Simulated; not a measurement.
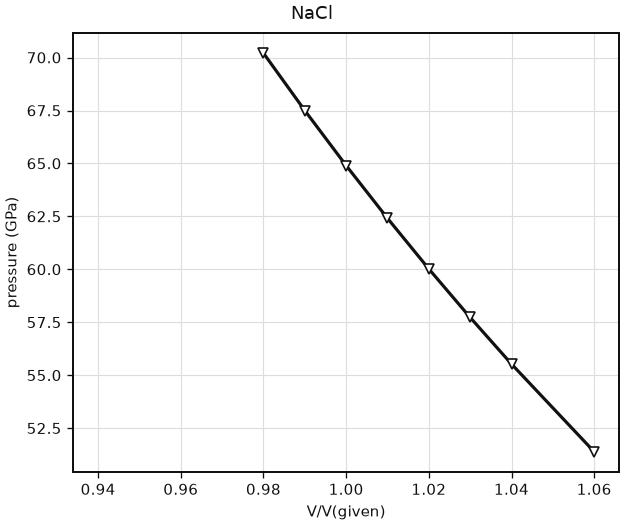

Plotted: pressure against V/V(given) for NaCl, space group Pm-3m (No. 221).

Cell as given: a = 2.860 Å, b = 2.860 Å, c = 2.860 Å, α = 90.00°, β = 90.00°, γ = 90.00°; 2 atoms.

Method: periodic Kohn-Sham DFT of a crystal at fixed atoms, scaled to the stated factor times the given cell; pressure positive in compression. Level: PBE.

method frozen-core PAW; relativity scalar; k mesh 8×8×8; occupations Fermi–Dirac; smearing width 0.02 eV; wave cutoff 420 eV; PAW set soft_2.

V(given) is 11.70 Å³/atom.

The points at V/V(given) 0.9400, 0.9405, 0.9600 and 0.9700 are left out of the plot. What values does the calculation give there?

```csv
V/V(given),pressure (GPa)
0.9400,82.3
0.9405,82.1
0.9600,76.0
0.9700,73.0
```

Limits of the calculation: cell far from its zero-pressure volume; the volumes run don't bracket the minimum of the energy, so any equilibrium value is extrapolated.

Cost: 12 timed runs behind this (inputs of 2 atoms) needed 1.6 to 10 s of wall time each (median 1.9 s), on one thread of Arm Neoverse V1. The hosts were shared with other jobs. The program was a development build.
